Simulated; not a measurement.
Input

```
crystal:
  lattice:
    - [7.9972834977, 0.0, 0.0]
    - [-3.9986417489, 6.9258506703, 0.0]
    - [0.0, 0.0, 23.2948966454]
  atoms:
    - { symbol: Se, position: [0.5, 0.0, 0.3434228587] }
    - { symbol: Se, position: [0.5, 0.5, 0.3434228587] }
    - { symbol: Se, position: [0.0, 0.0, 0.3434228587] }
    - { symbol: Se, position: [0.0, 0.5, 0.3434228587] }
    - { symbol: Zn, position: [0.1666666667, 0.8333333333, 0.3784614056] }
    - { symbol: Zn, position: [0.1666666667, 0.3333333333, 0.3784614056] }
    - { symbol: Zn, position: [0.6666666667, 0.8333333333, 0.3784614056] }
    - { symbol: Zn, position: [0.6666666667, 0.3333333333, 0.3784614056] }
    - { symbol: Se, position: [0.7451790566, 0.7543400169, 0.4913424636] }
    - { symbol: Se, position: [0.744057805, 0.2572940427, 0.4919096028] }
    - { symbol: Se, position: [0.2429555916, 0.7556755242, 0.4919657424] }
    - { symbol: Se, position: [0.24551411, 0.2553076635, 0.4922036587] }
    - { symbol: Zn, position: [0.4122641068, 0.5876169858, 0.4605725158] }
    - { symbol: Zn, position: [0.4135225565, 0.0862091851, 0.4593442629] }
    - { symbol: Zn, position: [0.9137591571, 0.5865164163, 0.458196963] }
    - { symbol: Zn, position: [0.9126666425, 0.0877101541, 0.4610580949] }
basis:
  ecutwfc: 420
kpoints:
  mp_grid: { grid: [2, 2, 1] }
hamiltonian:
  xc: pbe
  dispersion: d3bj
scf:
  occupations: { method: gaussian, width: 0.05 }
output:
  forces: true
  eigenvalues: true
  write_density: true
  volumetric_format: npy
efield:
  axis: 3
  dipole_correction: true
  ramp_width: 0.04
```

Run with:

```sh
dft run input.yaml --threads 4 --pin off --max-ram 10240MiB --backend cpu --events-out ev --progress --plain --runs-dir out
```

Not relaxed (largest force component 0.3 eV/Å).

All numbers below come from an electronic-structure code, DFT PBE+D3(BJ), scalar-relativistic, plane waves, PAW.

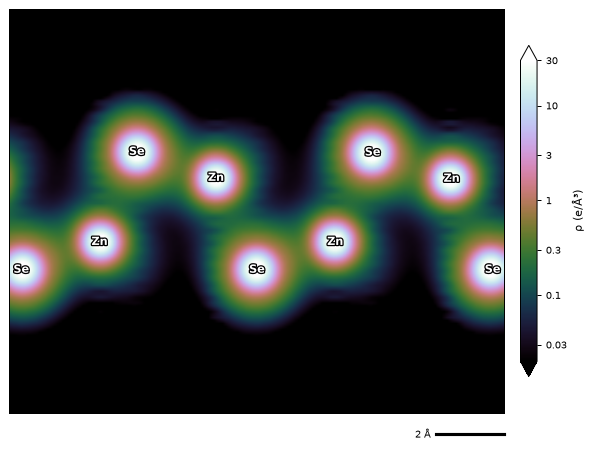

ZnSe (slab). Valence electron density on the (110) plane of the calculation cell, a cut from vacuum to vacuum.

Question: Read the bonding off the picture.

Answer:
- Atoms in the plane: Se and Zn.
- Zn–Se (2.45 Å): the density is about 0.47 e/Å³ at the midpoint.
- The density dies away to nearly zero in the vacuum.

Question: Does the calculation make it a metal, or give it a gap?

Answer: It is gapped, with a Kohn–Sham gap of 1.7 eV on the k-point mesh, an upper bound to the gap of this method.

Run time: the PBE+D3(BJ) single point behind this (16 atoms in its input) needed 50 s (wall time) on 4 threads of Intel Xeon at 2.5 GHz (Skylake/Cascade Lake), with a peak memory of 3.3 GiB. The host was shared with other jobs. The program was a development build.
